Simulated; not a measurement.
ScSiAu

```
Sc Si Au
1.0
     4.19125    0.00000    0.00000
    -2.09563    3.62973    0.00000
     0.00000    0.00000    6.76100
Sc Si Au
2 2 2
Direct
  0.00000 0.00000 0.50000
  0.00000 0.00000 0.00000
  0.33333 0.66667 0.29551
  0.33333 0.66667 0.70449
  0.66667 0.33333 0.21560
  0.66667 0.33333 0.78440
```

Space group P-6m2; changed on purpose from its base cell (volume × 0.97, shape and atoms relaxed); computed pressure about 4 GPa in this cell.

All numbers below come from DFT r2SCAN, scalar-relativistic, plane waves, PAW.

> What will maps of the valence pseudo-density and electron localisation function show?

Si–Au (2.48 Å): ρ at the midpoint is about 0.53 e/Å³; the ELF peaks at about 0.75 in the valence shell of Si, 0.9 Å from its nucleus, and is about 0.40 at the midpoint.
Sc–Si (2.79 Å): ρ is about 0.21 e/Å³ halfway; the ELF peaks at about 0.65 in the valence shell of Si, 1.0 Å from its nucleus, and is about 0.30 at the midpoint.
Sc–Au (2.82 Å): ρ is about 0.28 e/Å³ halfway, with its minimum of 0.24 e/Å³ about 1.2 Å from Sc; the ELF is about 0.35 at the midpoint.
Sc–Au (3.09 Å): ρ at the midpoint is about 0.2 e/Å³, with its minimum of 0.17 e/Å³ about 1.3 Å from Sc; the ELF is about 0.35 at the midpoint.

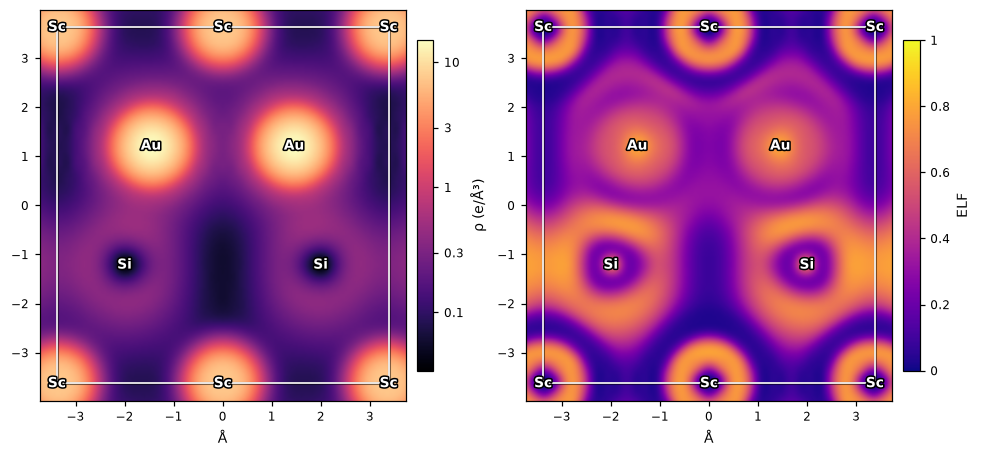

Computed valence pseudo-density and electron localisation function on the (110) plane of the conventional cell, in this order. 

Core electrons are frozen (PAW), and the valence fields are smoothed inside the atomic spheres.

The r2SCAN fixed-volume relaxation behind this (6 atoms in its input) needed 2.9 min (wall time) on one thread of Intel Xeon Platinum 8488C (Sapphire Rapids). The command was `dft run input.yaml --threads 1 --pin off --max-ram 2560MiB --backend cpu --events-out ev --progress --plain --runs-dir out`. The host was shared, and the program was a development build.
